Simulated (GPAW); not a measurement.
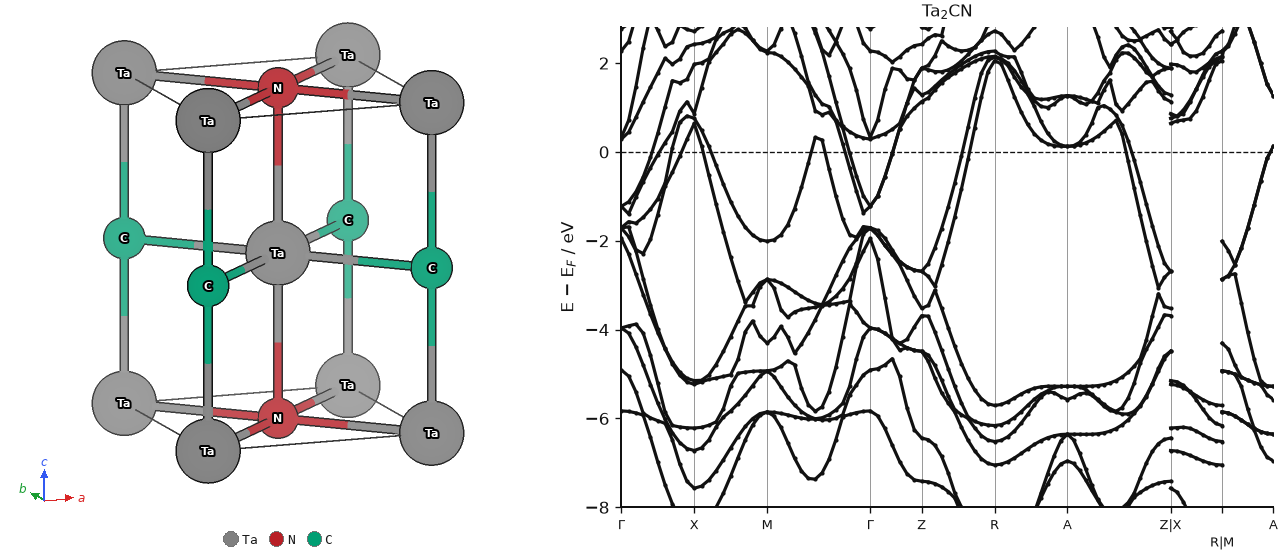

Band structure of Ta₂CN, space group P4/mmm (No. 123), 4 atoms in the cell (a = 3.147 Å, c = 4.458 Å (tetragonal axes)), beside the structure. Method: PBEsol, PAW data sets generated in the run's folder for this functional, no spin polarisation, no spin-orbit coupling, 7×7×5 k mesh, 800 eV cutoff, Fermi-Dirac smearing of 0.05 eV (GPAW). Energies are counted from the Fermi level.

A metal: bands cross the Fermi level along this path. At Γ the nearest levels lie 1.23 eV below and 0.29 eV above the Fermi level.

Spin-orbit coupling is left out, which matters for Ta. The k mesh is thin for a metal, so its Fermi level is uncertain. The cell is at −10 GPa in this functional. The cell comes from a database of computed structures, and whether it is the stable form of this composition wasn't checked. Bands are joined in order of energy, so crossings between the computed points show as kinks or gaps.

Cost: the PBEsol band structure behind this (4 atoms in its input) took 2 min of wall time on one thread of Arm Neoverse V2. The host was shared with other jobs.
